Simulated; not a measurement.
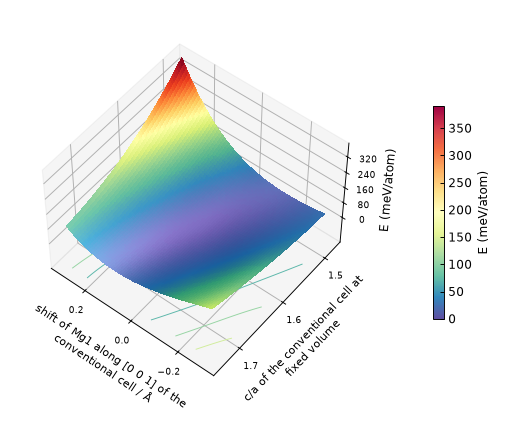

Energy landscape of MgSe (P6_3mc, No. 186; 4 atoms in the cell). 
- The energy is mapped over a free internal coordinate and the cell.
- The first coordinate is: shift of Mg1 along [0 0 1] of the conventional cell, Cartesian (0 0 1), its symmetry partners moved as symmetry demands (measured in the relaxed cell); the second: c/a of the conventional cell at fixed volume.
- Nothing is relaxed (all other coordinates fixed).
- Grid: 7 × 7 points.
- Points are written as (first, second).
- Energies are in meV/atom, from the lowest grid point.
- These are results of DFT LDA, scalar-relativistic, plane waves, PAW, not measurements. Settings: cutoff 520 eV, k-mesh 6×6×4 in the order of the run's cell vectors, gaussian smearing 0.05 eV, no spin polarisation.

Drawn: a relief with its contours projected below. Between grid points the surface is interpolated. 

Where are the wells?

The lowest grid point is at (0.000 Å, 1.611). It is the only kind of minimum in the scanned range. The highest grid point, (0.305 Å, 1.482), lies 390 meV/atom above the lowest. The gap on the k-mesh is 2.5 eV at the lowest point and runs from 1.9 to 2.6 eV over the map.

The values on the grid:

```csv
"second ↓, first →",−0.305,−0.203,−0.102,0.000,0.102,0.203,0.305
1.739,152,103,59,26,14,31,89
1.696,122,77,38,12,7,34,107
1.653,96,56,22,3,7,46,135
1.611,73,38,11,0,15,68,175
1.568,54,24,5,3,31,100,230
1.525,39,16,5,15,57,145,301
1.482,29,14,13,35,94,206,390
```

The whole map (49 points run) took 5.2 min on 1 thread of Intel(R) Xeon(R) Platinum 8259CL CPU @ 2.50GHz (Skylake/Cascade Lake), on a shared host.
